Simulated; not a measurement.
## CsGeI3: 9 runs along one coordinate

System: CsGeI3 (Cm, 5 atoms in the cell).
Method: DFT LDA, scalar-relativistic, plane waves, PAW, no spin polarisation.

The 9 runs differ only in the geometry, by a strain of the cell at fixed fractional positions. Against run 5, the strain is εyy = η. The structure derives from an entry of the Crystallography Open Database.

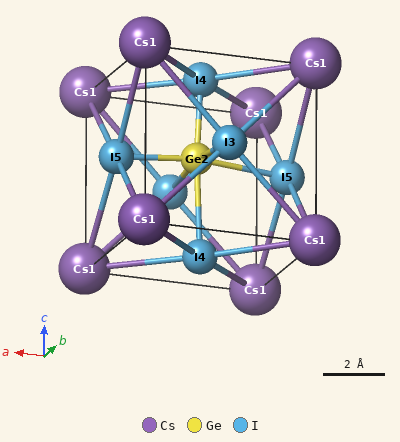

Figure 1. The structure of run 5 (ball-and-stick view of the cell of the calculation, seen at an oblique angle; atoms are numbered from 1 in the order of the input). An atom can appear more than once, as a periodic image.

## Input of run 5
```yaml
crystal:
  lattice:
    - [4.1790992358, 2.4489961298, 3.5366]
    - [-4.1790992358, 2.4489961298, 3.5366]
    - [0.0, -4.8979922596, 3.5366]
  atoms:
    - { symbol: Cs, position: [0.01, 0.01, 0.01] }
    - { symbol: Ge, position: [0.53943, 0.53943, 0.53943] }
    - { symbol: I, position: [0.50693, 0.99874, 0.50693] }
    - { symbol: I, position: [0.50693, 0.50693, 0.99874] }
    - { symbol: I, position: [0.99874, 0.50693, 0.50693] }
basis:
  ecutwfc: 420
kpoints:
  mp_grid: { grid: [6, 6, 6] }
hamiltonian:
  xc: lda
scf:
  occupations: { method: gaussian, width: 0.05 }
output:
  forces: true
  stress: true
  eigenvalues: true
```

Command:
```bash
dft run input.yaml --threads 1 --pin off --max-ram 2560MiB --backend cpu --events-out ev --progress --plain --runs-dir out
```

Lattice vectors (Å) and fractional positions of run 5:
```
   4.179099    2.448996    3.536600
  -4.179099    2.448996    3.536600
   0.000000   -4.897992    3.536600
Cs  0.010000  0.010000  0.010000
Ge  0.539430  0.539430  0.539430
I   0.506930  0.998740  0.506930
I   0.506930  0.506930  0.998740
I   0.998740  0.506930  0.506930
```

Run 7 differs from it as follows:
```diff
-    - [4.1790992358, 2.4489961298, 3.5366]
-    - [-4.1790992358, 2.4489961298, 3.5366]
-    - [0.0, -4.8979922596, 3.5366]
+    - [4.1790992358, 2.5213802518, 3.5366]
+    - [-4.1790992358, 2.5213802518, 3.5366]
+    - [0.0, -5.0427605037, 3.5366]
```

## Results, with one run withheld

```tsv
run	strain parameter η (%)	free energy per atom, from the lowest run given (meV)	pressure (GPa)	gap on the mesh (eV)
1	−7.3892	2.77	−0.03	0.56
2	−5.9113	0.04	−0.43	0.63
3	−4.4335	0.00	−0.78	0.69
4	−2.9557	2.35	−1.09	0.75
5	0.0000	13.12	−1.61	0.83
6	1.4778	21.07	−1.83	0.86
7	2.9557	?	?	?
8	3.6946	35.64	−2.11	0.91
9	4.4335	41.10	−2.19	0.92
```

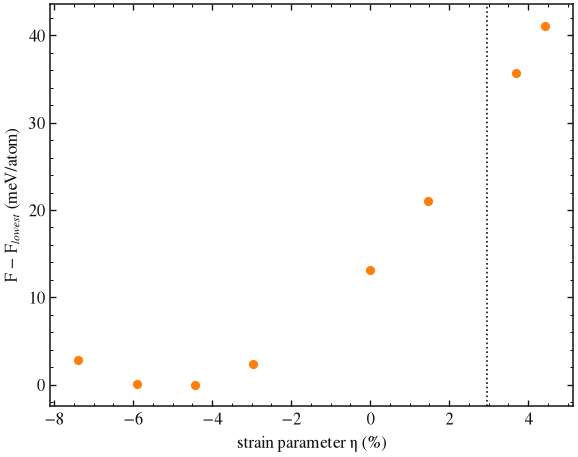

Figure 2. Free energy per atom of the runs given; the dotted line marks run 7.

Fit the runs given and predict run 7.

A cubic polynomial in the coordinate, fitted to the 8 runs given, misses them by at most 0.03 meV per atom. With x = η + 1.3855, it reads F = 7.1072 + 3.7544 x + 0.43016 x² − 0.012378 x³ (meV per atom). At run 7 it gives 30.50 meV per atom, and the run itself gives 30.46. The fit has its minimum at η = −5.1408 %. The gap on the mesh goes, without turning, from 0.56 eV in run 1 to 0.92 eV in run 9; run 7 has 0.89 eV. These are gaps of this functional on this mesh, which can miss the band edges; they aren't the measured gap.

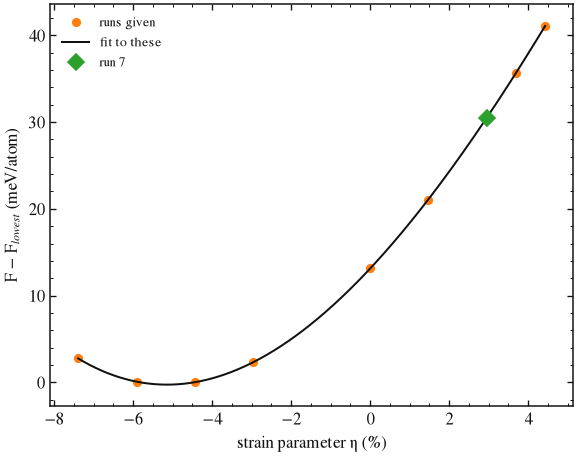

Figure 3. The fit and the withheld run.

## Output, shortened to warnings, some set-up lines, iterations and results (run 7)
```
Basis set: ecut = 420 eV, 4371 PW (Γ)
Symmetry: 2 space group operations
k-points: 68 of 216 (time reversal used)
Initial density: superposition of atomic densities (neutral atoms: chi_scale 0, normalization atom), corrected by the library's trained network
[...]
SCF iter   1: F=—  HF=-31792.128940 eV  |F-HF|=—  |Δ(HF+E_count)|=         —  Δρ=3.69e-3  dr2=1.87e-2  ethr=1.77e-3  ⟨swp⟩=9.3  Hψ=14108  notcnv=0  defer=32
SCF iter   2: F=—  HF=-31792.121099 eV  |F-HF|=—  |Δ(HF+E_count)|=   7.84e-3  Δρ=2.11e-3  dr2=5.94e-3  ethr=2.53e-5  ⟨swp⟩=2.4  Hψ=5810  notcnv=0  defer=104
SCF iter   3: F=—  HF=-31792.120780 eV  |F-HF|=—  |Δ(HF+E_count)|=   3.19e-4  Δρ=5.74e-4  dr2=9.72e-4  ethr=8.03e-6  ⟨swp⟩=2.0  Hψ=5490  notcnv=0  defer=41
SCF iter   4: F=—  HF=-31792.120242 eV  |F-HF|=—  |Δ(HF+E_count)|=   5.38e-4  Δρ=2.16e-4  dr2=1.35e-4  ethr=1.31e-6  ⟨swp⟩=2.0  Hψ=5410  notcnv=0  defer=41
SCF iter   5: F=—  HF=-31792.120219 eV  |F-HF|=—  |Δ(HF+E_count)|=   2.31e-5  Δρ=8.83e-5  dr2=1.82e-5  ethr=1.82e-7  ⟨swp⟩=2.0  Hψ=5410  notcnv=0  defer=41
SCF iter   6: F=—  HF=-31792.120182 eV  |F-HF|=—  |Δ(HF+E_count)|=   3.72e-5  Δρ=2.31e-5  dr2=2.64e-6  ethr=2.46e-8  ⟨swp⟩=2.0  Hψ=5410  notcnv=0  defer=41
SCF iter   7: F=—  HF=-31792.120182 eV  |F-HF|=—  |Δ(HF+E_count)|=   2.28e-7  Δρ=5.47e-6  dr2=1.22e-7  ethr=3.57e-9  ⟨swp⟩=2.0  Hψ=4391  notcnv=0  defer=42
SCF iter   8: F=-31792.120182 eV  HF=-31792.120182 eV  |F-HF|=4.31e-9  |Δ(HF+E_count)|=   3.07e-9  Δρ=1.61e-6  dr2=7.83e-9  ethr=1.35e-10  ⟨swp⟩=9.7  Hψ=12389  notcnv=0
SCF 1 converged in 8 iterations: F = -31792.120182 eV  dr2 = 7.83e-9
SCF converged after 8 iterations
Free energy (F): -31792.120182 eV
Harris-Foulkes:  -31792.120182 eV  (|F-HF|=4.31e-9)
Internal energy: -31792.120182 eV  (E = F + TS)
E sigma→0 (E₀):  -31792.120182 eV
Fermi energy:    4.711450 eV
--- Per-component energies (eV) ---
  E_band       = -1478.541924
  E_kinetic    = 818.887511
  E_local      = -10290.066403  (includes V_loc(G=0)·N_el)
  E_nonlocal   = 190.924202
  E_hartree    = 4982.156837
  E_xc         = -628.296971
  E_vxc        = -575.414420  (∫ρ·V_xc dr)
  E_paw        = -20817.469203  (= ΣΔE_a)
  E_vpaw       = -1587.186677  (= ΣTr[D̂ρ^β])
  E_aug_tail   = 0.000467  (compensation charges beyond the density's cutoff)
  E_ewald      = -6052.779150
  E_core_change = 4.522528  (= ΣΔE_core)
  E_smearing   = -0.000000  (= −TS)
  E_closure    = -0.000000  (closes the sum)
  Σ components = -31792.120182   (vs F -31792.120182, Δ=0.00e0)
--- Forces (eV/Å), atoms counted from 1 ---
  atom   1  Cs     0.00000000     0.00109396     0.00362299
  atom   2  Ge     0.00000000    -0.05878829     0.13887760
  atom   3  I      0.02954201    -0.05418878    -0.03865260
  atom   4  I      0.00000000     0.16607302    -0.06527534
  atom   5  I     -0.02954201    -0.05418878    -0.03865260
  max |Σ_I F_I| component: 8.00e-5 eV/Å
--- Stress (GPa, compression-positive) ---
       -1.746775      -0.000000       0.000000
       -0.000000      -2.507113       0.139794
        0.000000       0.139794      -1.806345
  P = ⅓ Tr σ = -2.0201 GPa (-20.201 kbar)
```

Timing: 9 timed runs behind this (LDA single point; inputs of 5 atoms) took 50 to 55 s of wall time each (median 54 s), on one thread of Arm Neoverse V2. The hosts were shared, and the program was a development build.
